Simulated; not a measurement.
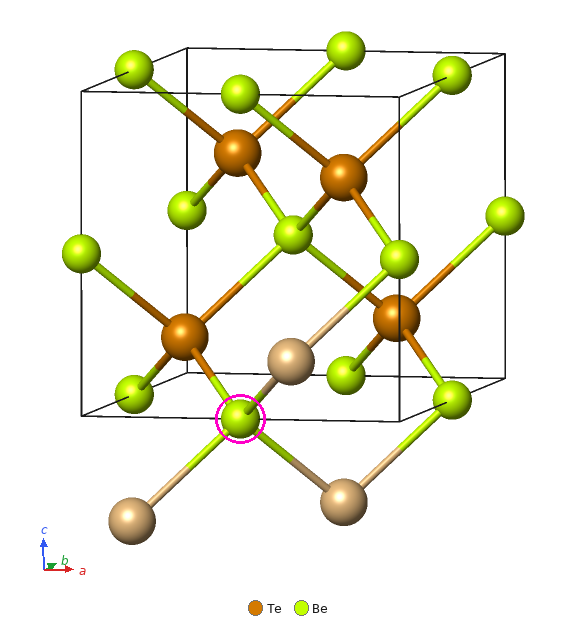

We look at a ball-and-stick model of the crystal slightly off an axis. The drawn cell (a repeat of the simulation cell) is drawn as a box. The neighbours of the ringed atom that lie outside the box are added in fainter colours.

Cell: a = 5.39 Å, b = 5.43 Å, c = 5.25 Å, α = 90.06°, β = 88.40°, γ = 91.14°.

Counted as bonded: Be–Te up to 2.81 Å (cut-off distances).

Question: Formula?

Answer: BeTe. The cell holds 4 Be, 4 Te, counting shared atoms by their share.

Question: What is the environment of the ringed atom?

Answer: It is a beryllium atom, bonded to four Te in a distorted tetrahedral arrangement at about 2.2 to 2.5 Å.

Question: What is Te bonded to?

Answer: Each Te has four Be in a distorted tetrahedral arrangement at about 2.2 to 2.5 Å.

Question: What kind of network do the bonds form?

Answer: The bonds build a three-dimensional framework.

Question: Which ideal structure underlies this cell?

Answer: It is a distorted form of a face-centred cubic structure, space group F-43m (No. 216) within 0.45 Å: zinc blende (sphalerite type).

Origin of the cell: a structure as deposited in the Crystallography Open Database. The cell was then strained or its atoms displaced on purpose. An electronic-structure calculation with the program was run on it.

At this level of theory the cell isn't at rest (compressed, at 14 GPa and force components up to 1.5 eV/Å), so its distances can differ from those at equilibrium, the more so the softer the solid.

Cost: the PBE single point behind this (2 atoms in its input) took 31 s of wall time on one thread (processor not recorded). The command was `dft run input.yaml --threads 1 --pin off --max-ram 1331MiB --backend cpu --events-out ev --progress --plain --runs-dir out`. The program was a development build.
